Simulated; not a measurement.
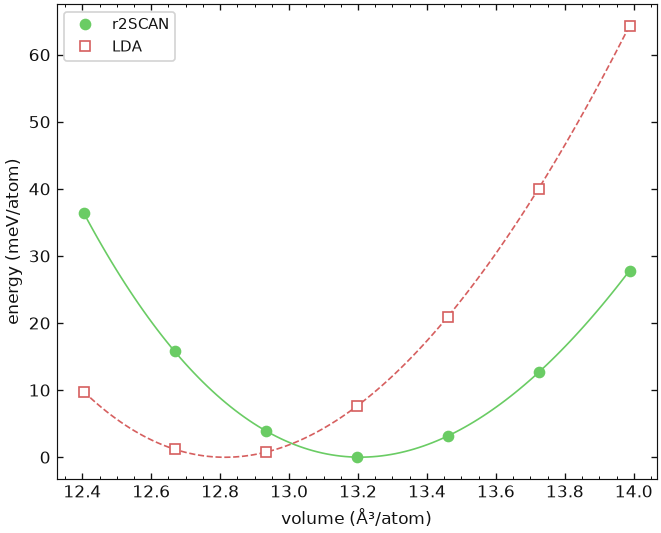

The figure shows the energy against volume, with one curve for each functional, for AlRh (space group Pm-3m).

Computed with an electronic-structure code: all-electron LAPW DFT, no spin polarisation; energies at scaled volumes of the given cell, shape and fractions fixed, counted from the fit's minimum, third-order Birch-Murnaghan fit. All runs: no spin polarisation.

- k mesh: 9×9×9
- occupations: Fermi–Dirac
- smearing width: 0.05 eV
- potentials: all electron LAPW, scalar relativistic

Give the values behind the plot as a table.

r2SCAN:
```csv
volume (Å³/atom),energy (meV/atom)
12.40,36.42
12.67,15.79
12.93,3.94
13.20,0.00
13.46,3.14
13.72,12.63
13.99,27.79
```

LDA:
```csv
volume (Å³/atom),energy (meV/atom)
12.40,9.79
12.67,1.19
12.93,0.76
13.20,7.58
13.46,20.91
13.72,40.03
13.99,64.31
```

Wall times with 2 atoms in the input: LDA equation of state, 47 s; r2SCAN equation of state, 76 s. They ran on one thread of Intel Xeon at 2.7 GHz. Each time covers all that its run computed. The hosts were shared, so the times are rough. The program was a development build.
